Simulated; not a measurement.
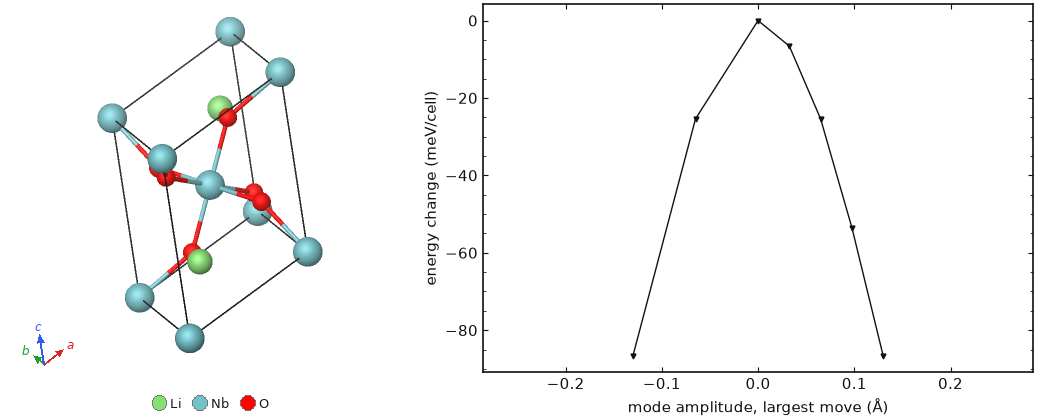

Plotted: energy change against mode amplitude for LiNbO₃, space group R-3c (No. 167). The cell is drawn beside the plot.

The given structure:
```
CELL_PARAMETERS angstrom
2.61156 1.50778 4.59827
-2.61156 1.50778 4.59827
0.00000 -3.01557 4.59827
ATOMIC_POSITIONS crystal
Li 0.25000 0.25000 0.25000
Li 0.75000 0.75000 0.75000
Nb 0.00000 0.00000 0.00000
Nb 0.50000 0.50000 0.50000
O 0.13038 0.36962 0.75000
O 0.75000 0.13038 0.36962
O 0.36962 0.75000 0.13038
O 0.86962 0.63038 0.25000
O 0.25000 0.86962 0.63038
O 0.63038 0.25000 0.86962
```

Displacement pattern for amplitude 1 (x, y, z for each atom, in the order of the cell):
```tsv
atom	x	y	z
Li1	0.00	0.00	-1.00
Li2	0.00	0.00	-1.00
Nb3	0.00	0.00	-0.29
Nb4	0.00	0.00	-0.29
O5	0.00	0.00	0.70
O6	0.00	0.00	0.70
O7	0.00	0.00	0.70
O8	0.00	0.00	0.70
O9	0.00	0.00	0.70
O10	0.00	0.00	0.70
```

Method: a normal mode of the cell frozen into a crystal at growing amplitude, by plane-wave density functional theory with PAW datasets, free energies less that of the undisturbed cell; scalar-relativistic. Level: PBE, no spin polarisation.

| setting | value |
| --- | --- |
| wave cutoff | 420 eV |
| k mesh | 6×6×6 |
| occupations | Gaussian |
| smearing width | 0.05 eV |
| k shift | (0, 0, 0) (mesh steps) |
| start | relaxed |

The points at mode amplitude −0.195, −0.065, 0.13 and 0.26 follow from computed ones by symmetry.

The points at mode amplitude −0.2600 Å, −0.1950 Å, 0.1625 Å, 0.1950 Å, 0.2275 Å and 0.2600 Å are left out of the plot. What values does the calculation give there?

```tsv
mode amplitude, largest move (Å)	energy change (meV/cell)
-0.2600	-155.6
-0.1950	-145.9
0.1625	-119.4
0.1950	-145.9
0.2275	-160.0
0.2600	-155.6
```

Time and hardware: 9 of the runs behind this (PBE single point; inputs of 10 atoms) took 3.9 to 10 s of wall time each (median 7 s), on 2 threads of AMD EPYC 7R43 (Zen 3). Launch command: `dft run input.yaml --threads 2 --pin off --max-ram 5120MiB --backend cpu --events-out ev --progress --plain --runs-dir out`. The hosts were shared, so the times are rough. The program was a development build.
